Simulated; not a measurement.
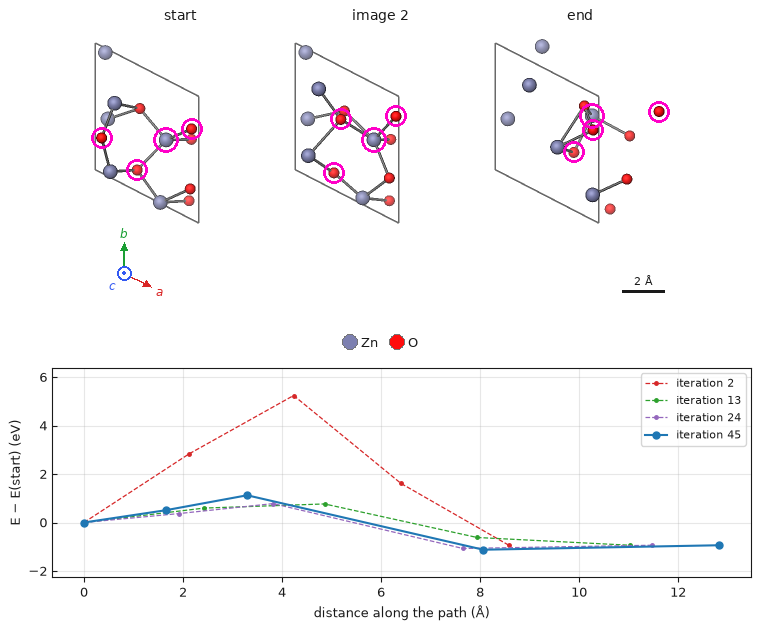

NEB run on O on ZnO(111) (13 atoms in the cell). Images are numbered from 0 (start) to 4 (end). The plot follows the band through its iterations. The picture is a ball-and-stick view of the simulation cell, with the vacuum cut short (origin moved), seen along the c axis. The atoms that move most are ringed. Bonds to atoms that aren't drawn are left out.

All numbers below come from DFT PBEsol, scalar-relativistic, plane waves, PAW. Settings: plane-wave cutoff 250 eV; k-point mesh 2 × 2 × 1; Gaussian smearing 0.02 eV; spin collinear; 1 atoms held fixed; 3 movable images; climbing image; force threshold 0.05 eV/Å; iteration limit 45.

**Did the band converge, and can the barrier be trusted?**

The result isn't final. The band hadn't converged when the run stopped after 45 iterations. The barrier read from it is provisional: over the last two iterations the highest image moved from 1.16 eV to 1.12 eV. The largest force component is 0.52 eV/Å at the start and 0.74 eV/Å at the end; unless such forces sit on atoms held in place, that end is no minimum, and the barrier measured from it can be far off. The plane-wave cutoff is below what these potentials need, so energies and forces are off. The first iteration put the highest image at 10.28 eV. Relative to the start the highest point is image 2 at +1.12 eV and the end lies at −0.94 eV, but the profile dips to −1.12 eV at image 3 on the way, so there may be an intermediate minimum, or an end is no minimum.

Limits of the set-up: the cutoff lies below the recommended one; the periodic images lie only 5.6 Å apart, so the values are limited by the cell's size.

Cost: 7.5 min on 2 threads of Arm Neoverse V1, with other jobs on the host, peak memory 0.86 GiB.

PAW datasets: the set soft_1.
